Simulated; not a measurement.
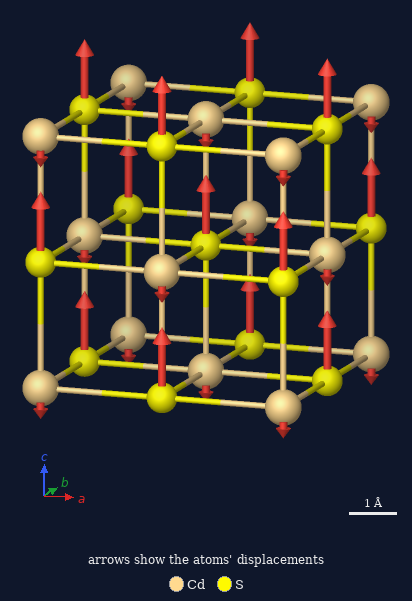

The lowest optical mode of solid CdS, space group Fm-3m (No. 225), at the zone centre. Displacements are drawn as red arrows; their common scale and sign are arbitrary. The picture is a ball-and-stick view of the conventional cell (4 times the calculation's cell), seen slightly off an axis. Lengths and directions refer to the drawn axes.

These are results of DFT PBE, scalar-relativistic, plane waves, PAW, not measurements.

Input
```yaml
crystal:
  lattice:
    - [0.0, 2.7474986718, 2.7474986718]
    - [2.7474986718, 0.0, 2.7474986718]
    - [2.7474986718, 2.7474986718, 0.0]
  atoms:
    - { symbol: Cd, position: [0.0, 0.0, 0.0] }
    - { symbol: S, position: [0.5, 0.5, 0.5] }
basis:
  ecutwfc: 420
kpoints:
  mp_grid: { grid: [12, 12, 12] }
hamiltonian:
  xc: pbe
scf:
  occupations: { method: fixed }
output:
  eigenvalues: true
phonons:
  method: dfpt
  dielectric: true
  rigid_motions: translations
  eigenvectors: true
```

Launched with:
```bash
dft run input.yaml --threads 1 --pin off --max-ram 2560MiB --backend cpu --events-out ev --progress --plain --runs-dir out
```

Frequencies are those without the non-analytic (LO–TO) term.

Question: Is this crystal at a minimum with respect to the drawn distortion?

Answer: Yes: this softest mode has a real frequency, and so have all others here. That speaks for this wave vector alone: the rest of the zone isn't judged here. This is the T₁u mode (triply degenerate; one member of the set is drawn) at 3.56 THz, the only optical level, infrared-active by symmetry. The S sublattice moves against the Cd sublattice, along c; it stretches short Cd–S bonds (2.75 Å); the kinetic energy is shared as S 78 %, Cd 22 %. Its infrared intensity is 25 (D/Å)²/amu for the set. The value is the transverse one; the longitudinal partner lies at 246 cm⁻¹.

Run time: a run of the PBE phonon calculation behind this needed 4 min (wall time) on one thread of Intel Xeon at 2.5 GHz (Skylake/Cascade Lake), with a peak memory of 0.88 GiB. The host was shared, and the program was a development build.
